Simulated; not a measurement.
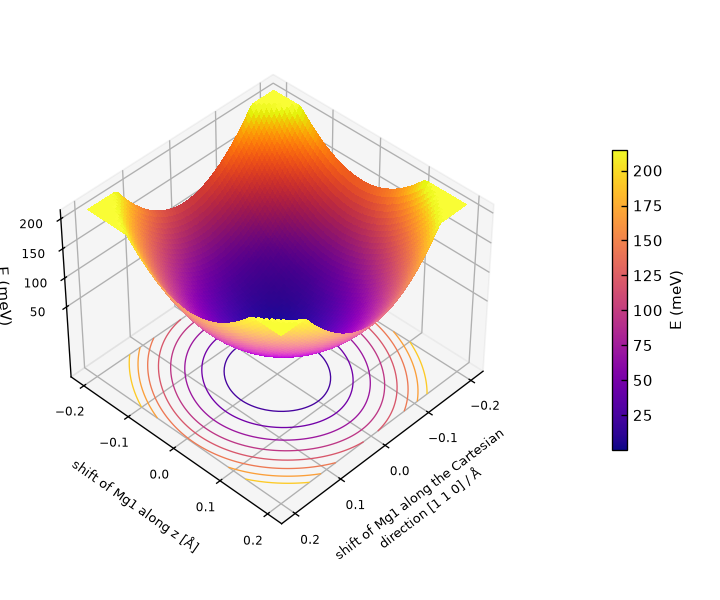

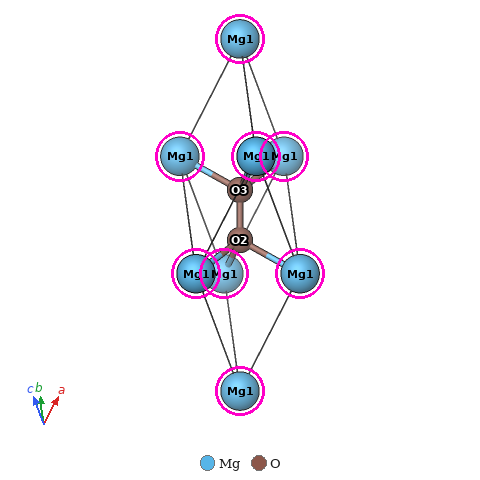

Energy landscape of MgO2 (R-3m, No. 166; 3 atoms in the cell). Atom Mg1 is moved over a plane while all other atoms and the cell stay fixed (its periodic images move with it) (x along [1 0 0], y along [1 2 0], z along [0 0 1] of the conventional cell). The first coordinate is: shift of Mg1 along the Cartesian direction [1 1 0]; the second: shift of Mg1 along z. The grid has 5 × 5 points; 13 points were computed and 12 follow by symmetry. Points are written as (first, second). Energies: meV per cell, counted from the lowest grid point. The reference cell is the one listed in the database, not relaxed at this level. Method: DFT PBEsol, scalar-relativistic, plane waves, PAW. Settings: cutoff 420 eV, k-mesh 12×12×12, gaussian smearing 0.05 eV, no spin polarisation.

In the figure: a relief with its contours projected below, the highest walls cut off. Between grid points the surface is interpolated. The second picture is the structure at the lowest point

What does the map say about the system?

Answer. The lowest grid point is at (0.0 Å, 0.0 Å). No other kind of well shows on this grid. The highest grid point, (−0.2 Å, 0.2 Å), lies 319 meV above the lowest. Near the minimum the well is nearly round, with a curvature of about 6.9 eV/Å².
